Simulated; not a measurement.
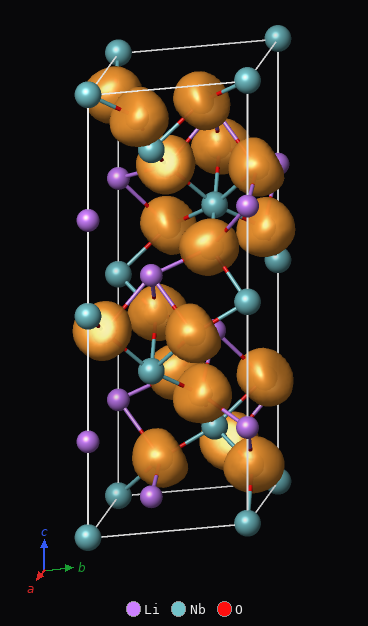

*LiNbO3. Isosurface of the ELF at 0.7 (orange), seen slightly off an axis. Only the valence region is drawn (cores and ρ < 0.01 e/Å³ removed). Sticks mark near contacts.*

Space group R3c.

Method: DFT LDA, scalar-relativistic, plane waves, PAW.

Core electrons are frozen (PAW), and the valence fields are smoothed inside the atomic spheres.

Where are the electrons localised?

The surface consists of 18 regions wrapped around O (the valence shell of each), counted in one cell of 30 atoms. Any copies at cell faces, edges or corners count once.

Values along some short contacts:
Nb–O (1.88 Å): the ELF peaks at about 0.80 in the valence shell of O, 0.5 Å from its nucleus, and drops to about 0.30 between the two atoms; no localised pair shows between them. Li–O (2.00 Å): the ELF peaks at about 0.85 in the valence shell of O, 0.6 Å from its nucleus, and falls to about 0.05 next to Li; a largely ionic contact.

Does the calculation give a band gap?

It is gapped, with a Kohn–Sham gap of 3.5 eV on the k-point mesh (the band edges may lie off the mesh, which would make the gap smaller).

Time and hardware: the LDA cell relaxation behind this (10 atoms in its input) took 41 s of wall time on 2 threads of Intel Xeon 6975P-C (Granite Rapids), with a peak memory of 0.49 GiB. The host was shared, so the time is rough. The program was a development build.
